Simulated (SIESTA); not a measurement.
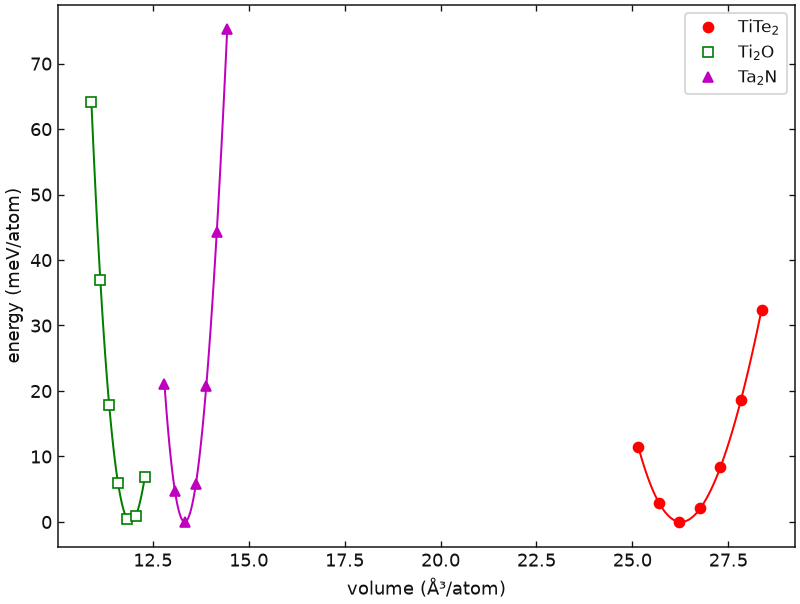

Calculation (SIESTA 5.4.2): DFT in numerical atomic orbitals with pseudopotentials, no spin polarisation; energies at scaled volumes of the given cell, shape and fractions fixed, counted from the fit's minimum, third-order Birch-Murnaghan fit. Level: PBEsol.

occupations Fermi–Dirac; smearing width 0.05 eV; potentials PseudoDojo 0.4 standard, converted to PSML, two zetas on semicore shells.

Figure. Energy against volume, with one curve for each compound, for Ta₂N, Ti₂O and TiTe₂ (all in space group P-3m1 (No. 164)).

Settings that differ: TiTe2: k mesh 8×8×4; Ti2O: k mesh 10×10×6; Ta2N: k mesh 10×10×6.

The fitted equilibrium volumes, smallest first, are Ti₂O 11.922, Ta₂N 13.331, TiTe₂ 26.266 Å³/atom. The fitted bulk moduli, smallest first, are TiTe₂ 71.8, Ti₂O 201.2, Ta₂N 301.4 GPa.

Note: mulliken charges of long orbitals; short basis over semicore shells (Ta2N); shape and atomic fractions are frozen while scaling, which makes layered, chain and framework solids too stiff.

Run times: 3 timed runs behind this (PBEsol equation of state; inputs of 3 atoms) took 9.5 to 13 min of wall time each, on one thread of various Arm Neoverse and Intel Xeon processors. The hosts were shared with other jobs.
